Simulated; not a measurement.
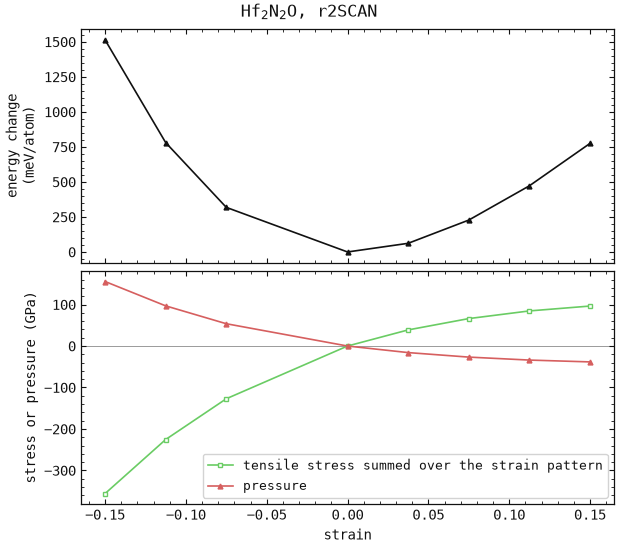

Plotted: energy change, tensile stress summed over the strain pattern and pressure against strain for Hf₂N₂O, space group Cc (No. 9).

Starting cell:
```xyz
10
Lattice="4.6743 -2.7534 0.0048 4.6743 2.7534 0.0048 -3.2054 0.0000 4.8742" Properties=species:S:1:pos:R:3 pbc="T T T"
Hf    2.3913   -1.4787    2.0881
Hf    5.4788   -1.3163    0.3504
Hf    0.7886    1.4787    4.5252
Hf    3.8761    1.3163    2.7875
N     2.2675    2.4942    3.5901
N     3.8702   -2.4942    1.1530
N     5.2282    0.5503    1.2381
N     3.6255   -0.5503    3.6752
O     2.3964    0.5244    1.2870
O     0.7936   -0.5244    3.7242
```

Method: homogeneous strain of a crystal along one Voigt pattern with engineering shear, fractional coordinates fixed, by plane-wave density functional theory with PAW datasets, free energies less that of the undisturbed cell, pressure positive in compression; scalar-relativistic. Level: r2SCAN, no spin polarisation.

wave cutoff 500 eV; k mesh 6×6×6; occupations Gaussian; smearing width 0.05 eV; k shift (0, 0, 0) (mesh steps); start relaxed; strain pattern (1, 1, 0, 0, 0, 0) (xx yy zz yz xz xy with engineering shear).

Question: Is the starting structure at a minimum along this coordinate?

Answer: Yes: the energy rises on both sides of the starting structure, which is therefore a minimum along this path.

Question: What does the tensile stress summed over the strain pattern do across the range?

Answer: It rises from −356 GPa at strain −0.1500 to 96 GPa at 0.1500, and changes sign near 0.000.

Question: Read off the course of the pressure.

Answer: It falls from 156 GPa at strain −0.1500 to −38 GPa at 0.1500, and changes sign near 0.000.

Timing: 8 of the runs behind this (r2SCAN single point; inputs of 10 atoms) took 45 to 89 s of wall time each (median 65 s), on 2 threads of Intel Xeon at 2.7 GHz. Launch command: `dft run input.yaml --threads 2 --pin off --max-ram 5120MiB --backend cpu --events-out ev --progress --plain --runs-dir out`. The hosts were shared, so the times are rough. The program was a development build.
